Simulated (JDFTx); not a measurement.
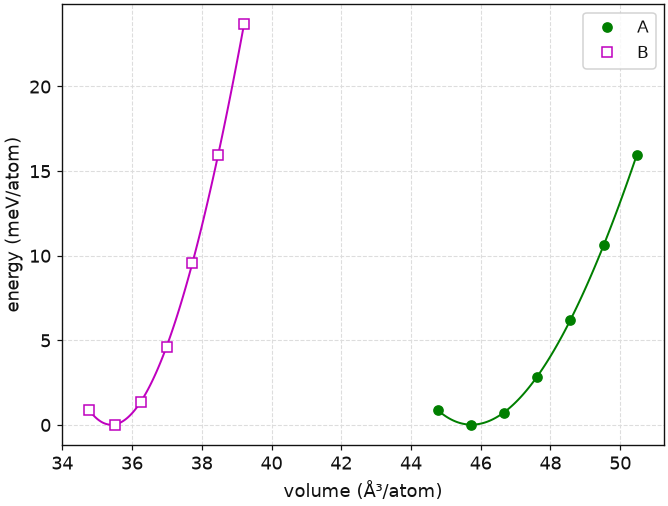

The figure compares two calculations of the energy against volume, each curve from its own zero. The first is for TlI, space group Pm-3m (No. 221).

The cell holds 2 atoms.

Calculation (JDFTx 1.7.0 (patched build)): plane-wave DFT, no spin polarisation; energies at scaled volumes of the given cell, shape and fractions fixed, counted from the fit's minimum, third-order Birch-Murnaghan fit. Level: PBEsol.

```tsv
setting	value
k mesh	6×6×6
occupations	Fermi–Dirac
smearing width	0.05 eV
potentials	PseudoDojo SR PBEsol 0.4.1 standard
wave cutoff	952.4 eV
density cutoff	7619 eV
```

In the second, Tl is replaced by Cs on all its sites, which gives CsI in the same structure.

Question: Which of A and B is the second calculation, and what did the change do?

Answer: A. The equilibrium volume rises from 35.41 to 45.74 Å³/atom (+29 %) and the bulk modulus falls from 23.0 to 12.8 GPa (−44 %).

For TlI, limits of the calculation: spin-orbit coupling left out, heavy elements.

V0 and the bulk modulus come from third-order Birch–Murnaghan fits.
